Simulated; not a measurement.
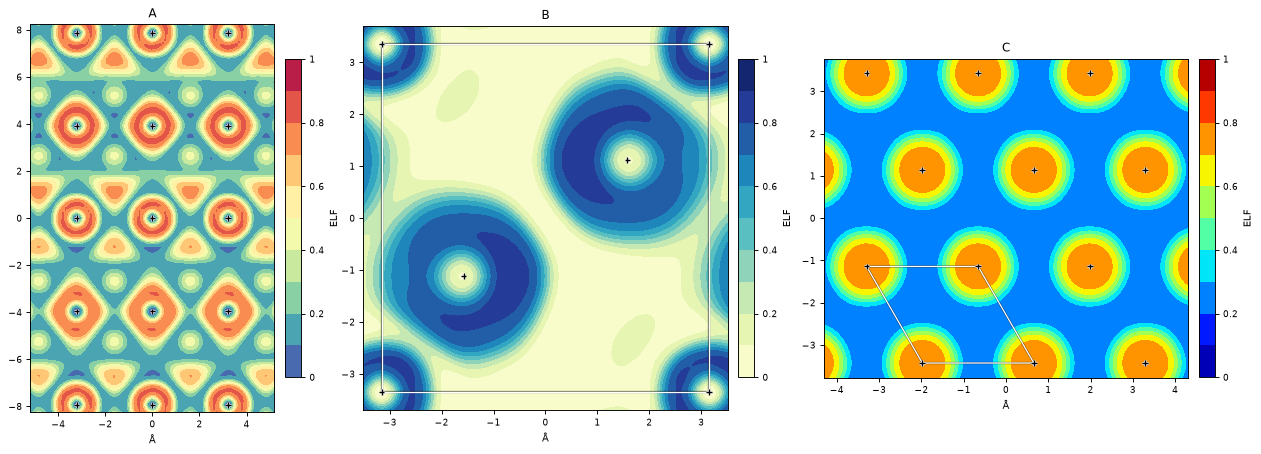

The ELF of 3 systems, each on a plane through atoms (crosses mark nuclei in the plane).

Computed with Kohn-Sham DFT of a periodic cell, LDA, built-in PAW.

System 1: ZrSe$_{2}$, the (110) plane of the conventional cell. Space group P-3m1; not relaxed (largest force 0.6 eV/Å); computed pressure about −7 GPa in this cell.

```
Zr Se
1.0
     3.87249    0.00000    0.00000
    -1.93624    3.35367    0.00000
     0.00000    0.00000    6.31344
Zr Se
1 2
Cartesian
  0.0000 0.0000 0.0000
  1.9363 1.1179 4.7351
  0.0000 2.2358 1.5784
```

System 2: Rh, the (001) plane of the conventional cell. Space group P6₃/mmc; a structure from a database of computed crystals, not necessarily the ambient phase; computed pressure about 7 GPa in this cell.

```
CELL_PARAMETERS angstrom
2.63680 0.00000 0.00000
-1.31840 2.28353 0.00000
0.00000 0.00000 8.61847
ATOMIC_POSITIONS crystal
Rh 0.66667 0.33333 0.75000
Rh 0.00000 0.00000 0.50000
Rh 0.33333 0.66667 0.25000
Rh 0.00000 0.00000 0.00000
```

System 3: Zr$_{2}$CN, the (010) plane of the conventional cell. Space group R-3m; a structure from a database of computed crystals, not necessarily the ambient phase; computed pressure about 5 GPa in this cell.

```cif
data_structure
_symmetry_space_group_name_H-M 'P 1'
_symmetry_Int_Tables_number 1
_cell_length_a 3.2228
_cell_length_b 3.2228
_cell_length_c 15.7888
_cell_angle_alpha 90.000
_cell_angle_beta 90.000
_cell_angle_gamma 120.000
_cell_volume 142.02
loop_
_atom_site_label
_atom_site_type_symbol
_atom_site_fract_x
_atom_site_fract_y
_atom_site_fract_z
_atom_site_occupancy
Zr1 Zr 0.00000 0.00000 0.25093 1
Zr2 Zr 0.66667 0.33333 0.58427 1
Zr3 Zr 0.33333 0.66667 0.91760 1
Zr4 Zr 0.66667 0.33333 0.08240 1
Zr5 Zr 0.33333 0.66667 0.41573 1
Zr6 Zr 0.00000 0.00000 0.74907 1
N1 N 0.33333 0.66667 0.16667 1
N2 N 0.00000 0.00000 0.50000 1
N3 N 0.66667 0.33333 0.83333 1
C1 C 0.00000 0.00000 0.00000 1
C2 C 0.66667 0.33333 0.33333 1
C3 C 0.33333 0.66667 0.66667 1
```

Question: Which map belongs to which system?

Answer: Panel A is system 3, Zr$_{2}$CN: the plane holds Zr, N and C. Zr–Zr (3.22 Å): the ELF is about 0.15 at the midpoint (no shared electron pair shows on this line). Panel B is system 1, ZrSe$_{2}$: the plane holds Zr and Se. Zr–Se (2.74 Å): the ELF is about 0.45 at the midpoint. Panel C is system 2, Rh: the plane holds Rh. Rh–Rh (2.64 Å): the ELF is about 0.25 at the midpoint (no localised pair shows between them).

Cost: 3 timed runs behind this (LDA single point; inputs of 3 to 4 atoms) took 1.5 to 4.2 s of wall time each, on 1 to 2 threads of various Intel Xeon processors. Launch command of the longest: `dft run input.yaml --threads 1 --pin off --max-ram 3584MiB --backend cpu --events-out ev --progress --plain --runs-dir out`. The hosts were shared with other jobs. The program was a development build.
